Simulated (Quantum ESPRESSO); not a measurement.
# Band-structure run of VO2 (part 1 of 2)

VO2 (C2/m, 3 atoms in the cell), computed with Kohn-Sham DFT of a periodic cell, r2SCAN, SG15 PBE 1.2, spin-polarised (Quantum ESPRESSO 7.5).

The structure derives from a Materials Project entry.

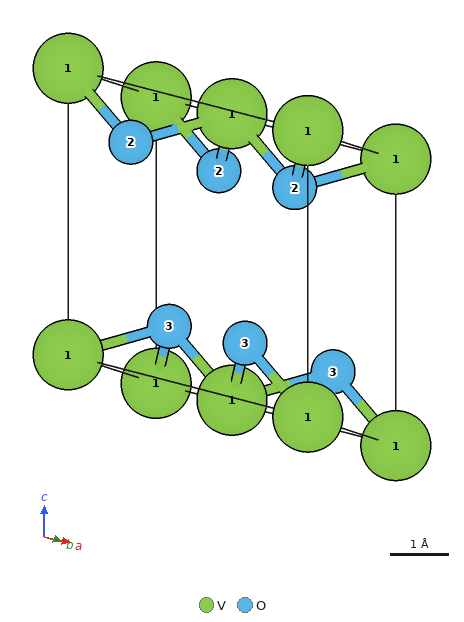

Fig. 1: The structure as given in the input (ball-and-stick view of the cell 2 times as large as that of the calculation, set on its symmetry axes, seen at an oblique angle; atoms are numbered from 1 in the order of the input).

Input:
```
&CONTROL
  calculation = 'scf'
  prefix = 'pwscf'
  outdir = './tmp'
  pseudo_dir = './pseudo'
  tprnfor = .true.
  disk_io = 'low'
/
&SYSTEM
  ibrav = 0
  celldm(1) = 8
  nat = 3
  ntyp = 2
  ecutwfc = 88
  nbnd = 22
  input_dft = 'r2scan'
  occupations = 'smearing'
  smearing = 'fd'
  degauss = 0.00367493
  nspin = 2
  starting_magnetization(1) = 0.1538
  starting_magnetization(2) = 0
  nosym = .true.
/
&ELECTRONS
  conv_thr = 1d-08
  electron_maxstep = 120
  mixing_beta = 0.3
/
ATOMIC_SPECIES
V     50.9415 V_ONCV_PBE-1.2.upf
O     15.9990 O_ONCV_PBE-1.2.upf
CELL_PARAMETERS alat
  0.5933917193149  -0.3622597894435   0.0000000000000
  0.5933917193149   0.3622597894435   0.0000000000000
 -0.3668213520925   0.0000000000000   1.1345984154825
ATOMIC_POSITIONS crystal
V      0.0000000000    0.0000000000    0.0000000000
O      0.2616710000    0.2616710000    0.7989200000
O      0.7383290000    0.7383290000    0.2010800000
K_POINTS automatic
8 8 5 0 0 0
```

File pp_density.in:
```
&INPUTPP
  prefix = 'pwscf'
  outdir = './tmp'
  filplot = 'density.dat'
  plot_num = 0
/
&PLOT
  nfile = 1
  filepp(1) = 'density.dat'
  iflag = 3
  output_format = 6
  fileout = 'density.cube'
/
```

File pp_potential.in:
```
&INPUTPP
  prefix = 'pwscf'
  outdir = './tmp'
  filplot = 'potential.dat'
  plot_num = 11
/
&PLOT
  nfile = 1
  filepp(1) = 'potential.dat'
  iflag = 3
  output_format = 6
  fileout = 'potential.cube'
/
```

File pp_spin.in:
```
&INPUTPP
  prefix = 'pwscf'
  outdir = './tmp'
  filplot = 'spin.dat'
  plot_num = 6
/
&PLOT
  nfile = 1
  filepp(1) = 'spin.dat'
  iflag = 3
  output_format = 6
  fileout = 'spin.cube'
/
```

File pp_elf.in:
```
&INPUTPP
  prefix = 'pwscf'
  outdir = './tmp'
  filplot = 'elf.dat'
  plot_num = 8
/
&PLOT
  nfile = 1
  filepp(1) = 'elf.dat'
  iflag = 3
  output_format = 6
  fileout = 'elf.cube'
/
```

File bands.in:
```
&CONTROL
  calculation = 'bands'
  prefix = 'pwscf'
  outdir = './tmp'
  pseudo_dir = './pseudo'
  disk_io = 'low'
  verbosity = 'high'
/
&SYSTEM
  ibrav = 0
  celldm(1) = 8
  nat = 3
  ntyp = 2
  ecutwfc = 88
  nbnd = 22
  input_dft = 'r2scan'
  occupations = 'smearing'
  smearing = 'fd'
  degauss = 0.00367493
  nspin = 2
  starting_magnetization(1) = 0.1538
  starting_magnetization(2) = 0
  nosym = .true.
/
&ELECTRONS
  conv_thr = 1d-08
  electron_maxstep = 120
  mixing_beta = 0.3
  diago_full_acc = .true.
  startingwfc = 'random'
/
ATOMIC_SPECIES
V     50.9415 V_ONCV_PBE-1.2.upf
O     15.9990 O_ONCV_PBE-1.2.upf
CELL_PARAMETERS alat
  0.5933917193149  -0.3622597894435   0.0000000000000
  0.5933917193149   0.3622597894435   0.0000000000000
 -0.3668213520925   0.0000000000000   1.1345984154825
ATOMIC_POSITIONS crystal
V      0.0000000000    0.0000000000    0.0000000000
O      0.2616710000    0.2616710000    0.7989200000
O      0.7383290000    0.7383290000    0.2010800000
K_POINTS crystal
60
 0.0000000000  0.0000000000  0.0000000000 1
-0.0714285714 -0.0714285714  0.0000000000 1
-0.1428571429 -0.1428571429  0.0000000000 1
-0.2142857143 -0.2142857143  0.0000000000 1
-0.2857142857 -0.2857142857  0.0000000000 1
-0.3571428571 -0.3571428571  0.0000000000 1
-0.4285714286 -0.4285714286  0.0000000000 1
-0.5000000000 -0.5000000000  0.0000000000 1
-0.5322807320 -0.5322807320  0.2108665175 1
-0.5161403660 -0.5161403660  0.3554332588 1
-0.5000000000 -0.5000000000  0.5000000000 1
-0.5446488989 -0.4553511011  0.5000000000 1
-0.5892977977 -0.4107022023  0.5000000000 1
-0.6339466966 -0.3660533034  0.5000000000 1
-0.6785955954 -0.3214044046  0.5000000000 1
-0.3214044046  0.3214044046  0.5000000000 1
-0.2754894896  0.2754894896  0.5000000000 1
-0.2295745747  0.2295745747  0.5000000000 1
-0.1836596598  0.1836596598  0.5000000000 1
-0.1377447448  0.1377447448  0.5000000000 1
-0.0918298299  0.0918298299  0.5000000000 1
-0.0459149149  0.0459149149  0.5000000000 1
 0.0000000000  0.0000000000  0.5000000000 1
-0.0668170383 -0.0668170383  0.5413047832 1
-0.1336340766 -0.1336340766  0.5826095664 1
-0.2004511148 -0.2004511148  0.6239143496 1
-0.2672681531 -0.2672681531  0.6652191328 1
-0.3340851914 -0.3340851914  0.7065239160 1
-0.4009022297 -0.4009022297  0.7478286993 1
-0.4677192680 -0.4677192680  0.7891334825 1
-0.5000000000 -0.5000000000  0.0000000000 1
-0.5490287581 -0.4509712419  0.0000000000 1
-0.5980575162 -0.4019424838  0.0000000000 1
-0.6470862743 -0.3529137257  0.0000000000 1
-0.3529137257  0.3529137257  0.0000000000 1
-0.3137010895  0.3137010895  0.0000000000 1
-0.2744884533  0.2744884533  0.0000000000 1
-0.2352758171  0.2352758171  0.0000000000 1
-0.1960631809  0.1960631809  0.0000000000 1
-0.1568505447  0.1568505447  0.0000000000 1
-0.1176379086  0.1176379086  0.0000000000 1
-0.0784252724  0.0784252724  0.0000000000 1
-0.0392126362  0.0392126362  0.0000000000 1
 0.0000000000  0.0000000000  0.0000000000 1
-0.0714285714  0.0000000000  0.0000000000 1
-0.1428571429  0.0000000000  0.0000000000 1
-0.2142857143  0.0000000000  0.0000000000 1
-0.2857142857  0.0000000000  0.0000000000 1
-0.3571428571  0.0000000000  0.0000000000 1
-0.4285714286  0.0000000000  0.0000000000 1
-0.5000000000  0.0000000000  0.0000000000 1
-0.5000000000  0.0000000000  0.5000000000 1
-0.4375000000  0.0000000000  0.4375000000 1
-0.3750000000  0.0000000000  0.3750000000 1
-0.3125000000  0.0000000000  0.3125000000 1
-0.2500000000  0.0000000000  0.2500000000 1
-0.1875000000  0.0000000000  0.1875000000 1
-0.1250000000  0.0000000000  0.1250000000 1
-0.0625000000  0.0000000000  0.0625000000 1
 0.0000000000  0.0000000000  0.0000000000 1
```

Machine: 2 threads of AMD EPYC (Zen 5), 24 GiB of memory available, shared host.

Run as:
```bash
OMP_NUM_THREADS=1 mpirun -n 2 pw.x -nk 2 -in pw.in > pw.out
OMP_NUM_THREADS=1 mpirun -n 1 pp.x -in pp_density.in > pp_density.out
OMP_NUM_THREADS=1 mpirun -n 1 pp.x -in pp_potential.in > pp_potential.out
OMP_NUM_THREADS=1 mpirun -n 1 pp.x -in pp_spin.in > pp_spin.out
OMP_NUM_THREADS=1 mpirun -n 1 pp.x -in pp_elf.in > pp_elf.out
OMP_NUM_THREADS=1 mpirun -n 2 pw.x -nk 2 -in bands.in > bands.out
```

What the program printed:
```
This program is part of the open-source Quantum ESPRESSO suite
     for quantum simulation of materials; please cite
         "P. Giannozzi et al., J. Phys.:Condens. Matter 21 395502 (2009);
         "P. Giannozzi et al., J. Phys.:Condens. Matter 29 465901 (2017);
         "P. Giannozzi et al., J. Chem. Phys. 152 154105 (2020);
          URL
     in publications or presentations arising from this work. More details at

     IMPORTANT: XC functional enforced from input :
     Exchange-correlation= R2SCAN
                           (   0   0   0   0   0 497 498)
     Any further DFT definition will be discarded
     Please, verify this is what you really want

     K-points division:     npool     =       2
     Subspace diagonalization in iterative solution of the eigenvalue problem:
     a serial algorithm will be used

     G-vector sticks info
     --------------------
     sticks:   dense  smooth     PW     G-vecs:    dense   smooth      PW
     Sum         777     777    239                27903    27903    4719

     Using Slab Decomposition

     bravais-lattice index     =            0
     lattice parameter (alat)  =       8.0000  a.u.
     unit-cell volume          =     249.7490 (a.u.)^3
     number of atoms/cell      =            3
     number of atomic types    =            2
     number of electrons       =        25.00
     number of Kohn-Sham states=           22
     kinetic-energy cutoff     =      88.0000  Ry
     charge density cutoff     =     352.0000  Ry
     scf convergence threshold =      1.0E-08
     mixing beta               =       0.3000
     number of iterations used =            8  plain     mixing
     Exchange-correlation= R2SCAN
                           (   0   0   0   0   0 497 498)

     celldm(1)=   8.000000  celldm(2)=   0.000000  celldm(3)=   0.000000
     celldm(4)=   0.000000  celldm(5)=   0.000000  celldm(6)=   0.000000

     crystal axes: (cart. coord. in units of alat)
               a(1) = (   0.593392  -0.362260   0.000000 )
               a(2) = (   0.593392   0.362260   0.000000 )
               a(3) = (  -0.366821   0.000000   1.134598 )

     reciprocal axes: (cart. coord. in units 2 pi/alat)
               b(1) = (  0.842614 -1.380225  0.272421 )
               b(2) = (  0.842614  1.380225  0.272421 )
               b(3) = ( -0.000000  0.000000  0.881369 )

     PseudoPot. # 1 for V  read from file:
     V_ONCV_PBE-1.2.upf
     Pseudo is Norm-conserving, Zval = 13.0
     Generated using ONCVPSP code by D. R. Hamann
     Using radial grid of  602 points,  6 beta functions with:
                l(1) =   0
                l(2) =   0
                l(3) =   1
                l(4) =   1
                l(5) =   2
                l(6) =   2

     PseudoPot. # 2 for O  read from file:
     O_ONCV_PBE-1.2.upf
     Pseudo is Norm-conserving, Zval =  6.0
     Generated using ONCVPSP code by D. R. Hamann
     Using radial grid of  602 points,  4 beta functions with:
                l(1) =   0
                l(2) =   0
                l(3) =   1
                l(4) =   1

     atomic species   valence    mass     pseudopotential
     V                13.00    50.94150     V ( 1.00)
     O                 6.00    15.99900     O ( 1.00)

     Starting magnetic structure
     atomic species   magnetization
     V               0.154
     O               0.000

     No symmetry found

   Cartesian axes

     site n.     atom                  positions (alat units)
         1        V      tau(   1) = (   0.0000000   0.0000000   0.0000000  )
         2        O      tau(   2) = (   0.0174859  -0.0000000   0.9064534  )
         3        O      tau(   3) = (   0.8024762  -0.0000000   0.2281450  )

     number of k points=   162  Fermi-Dirac smearing, width (Ry)=  0.0037

     Number of k-points >= 100: set verbosity='high' to print them.

     Dense  grid:    27903 G-vectors     FFT dimensions: (  36,  36,  60)

     WARNING: libxc functional with ID  497 depends
      on external parameters: check the user_guide of
      QE if you need to modify them or to check their
      default values.

     WARNING: libxc functional with ID  498 depends
      on external parameters: check the user_guide of
      QE if you need to modify them or to check their
      default values.
     Generating pointlists ...
     new r_m :   0.1844 (alat units)  1.4749 (a.u.) for type    1
     new r_m :   0.1844 (alat units)  1.4749 (a.u.) for type    2

     Initial potential from superposition of free atoms

     starting charge      24.9131, renormalised to      25.0000
     Starting wfcs are random

     Self-consistent Calculation

     iteration #  1     ecut=    88.00 Ry     beta= 0.30
     Davidson diagonalization with overlap
     ethr =  1.00E-02,  avg # of iterations =  9.6

     total energy              =    -205.99642871 Ry
     estimated scf accuracy    <      17.02129868 Ry

     total magnetization       =     1.00 Bohr mag/cell
     absolute magnetization    =     1.13 Bohr mag/cell

     iteration #  2     ecut=    88.00 Ry     beta= 0.30
     Davidson diagonalization with overlap
     ethr =  1.00E-02,  avg # of iterations =  1.0

     total energy              =    -206.23157986 Ry
     estimated scf accuracy    <       4.96915887 Ry

     total magnetization       =     1.00 Bohr mag/cell
     absolute magnetization    =     1.65 Bohr mag/cell

     iteration #  3     ecut=    88.00 Ry     beta= 0.30
     Davidson diagonalization with overlap
     ethr =  1.00E-02,  avg # of iterations =  1.0

     total energy              =    -206.30858272 Ry
     estimated scf accuracy    <       3.19650880 Ry

     total magnetization       =     1.00 Bohr mag/cell
     absolute magnetization    =     1.30 Bohr mag/cell

     iteration #  4     ecut=    88.00 Ry     beta= 0.30
     Davidson diagonalization with overlap
     ethr =  1.00E-02,  avg # of iterations =  1.0

     total energy              =    -206.36021984 Ry
     estimated scf accuracy    <       0.11596043 Ry

     total magnetization       =     1.00 Bohr mag/cell
     absolute magnetization    =     1.53 Bohr mag/cell

     iteration #  5     ecut=    88.00 Ry     beta= 0.30
     Davidson diagonalization with overlap
     ethr =  4.64E-04,  avg # of iterations =  1.0

     total energy              =    -206.36906957 Ry
     estimated scf accuracy    <       0.01618140 Ry

     total magnetization       =     1.00 Bohr mag/cell
     absolute magnetization    =     1.43 Bohr mag/cell

     iteration #  6     ecut=    88.00 Ry     beta= 0.30
     Davidson diagonalization with overlap
     ethr =  6.47E-05,  avg # of iterations =  1.4

     total energy              =    -206.37049465 Ry
     estimated scf accuracy    <       0.00918000 Ry

     total magnetization       =     1.00 Bohr mag/cell
     absolute magnetization    =     1.44 Bohr mag/cell

     iteration #  7     ecut=    88.00 Ry     beta= 0.30
     Davidson diagonalization with overlap
     ethr =  3.67E-05,  avg # of iterations =  1.1

     total energy              =    -206.37173543 Ry
     estimated scf accuracy    <       0.00270980 Ry

     total magnetization       =     1.00 Bohr mag/cell
     absolute magnetization    =     1.42 Bohr mag/cell

     iteration #  8     ecut=    88.00 Ry     beta= 0.30
     Davidson diagonalization with overlap
     ethr =  1.08E-05,  avg # of iterations =  1.9

     total energy              =    -206.37216243 Ry
     estimated scf accuracy    <       0.00033763 Ry

     total magnetization       =     1.00 Bohr mag/cell
     absolute magnetization    =     1.39 Bohr mag/cell

     iteration #  9     ecut=    88.00 Ry     beta= 0.30
     Davidson diagonalization with overlap
     ethr =  1.35E-06,  avg # of iterations =  2.6
```

Cost: the r2SCAN band structure behind this (3 atoms in its input) took 6 min of wall time on 2 MPI ranks of AMD EPYC 9B45 (Zen 5). The machine was shared, so the time is rough.
